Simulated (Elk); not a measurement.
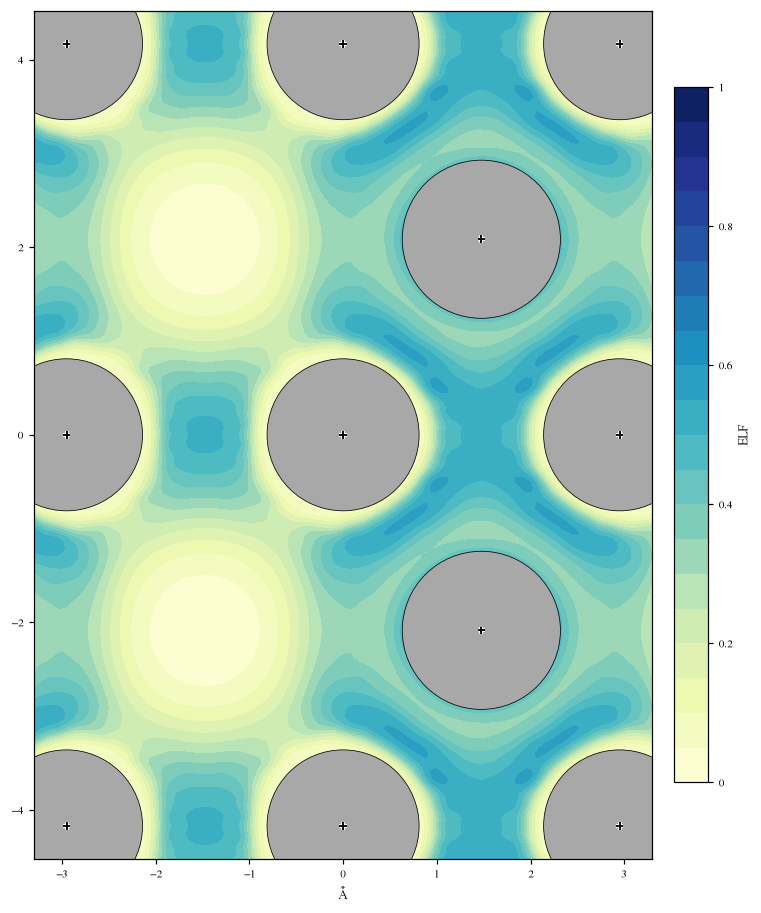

The electron localisation function on a plane through atoms (crosses mark nuclei in the plane; grey discs cover the cores).

These are results of DFT, PBE, all-electron APW+lo, Dirac cores, scalar-relativistic bands (Elk 11.2.3 (patched build)), not measurements.

Candidates:
A. InSe, a = 11.74 Å, b = 4.11 Å, c = 4.61 Å, α = 90.00°, β = 110.30°, γ = 90.00°. Space group C2/m.
B. Al₂Pt, a = 5.90 Å, b = 5.90 Å, c = 5.90 Å, α = 90.00°, β = 90.00°, γ = 90.00°. Space group Fm-3m; a structure from a database of computed crystals, not necessarily the ambient phase.

Which candidate gave the map?

Candidate B: Al₂Pt on the (110) plane of the conventional cell, which holds Al and Pt. Al–Pt (2.55 Å): the ELF is about 0.50 at the midpoint.

Of two timed runs behind this (inputs of 3 to 4 atoms), the shorter took 99 s of wall time and the longer 5 min, on one thread of Intel Xeon 6975P-C (Granite Rapids) or Intel Xeon Platinum 8488C (Sapphire Rapids). The hosts were shared with other jobs.
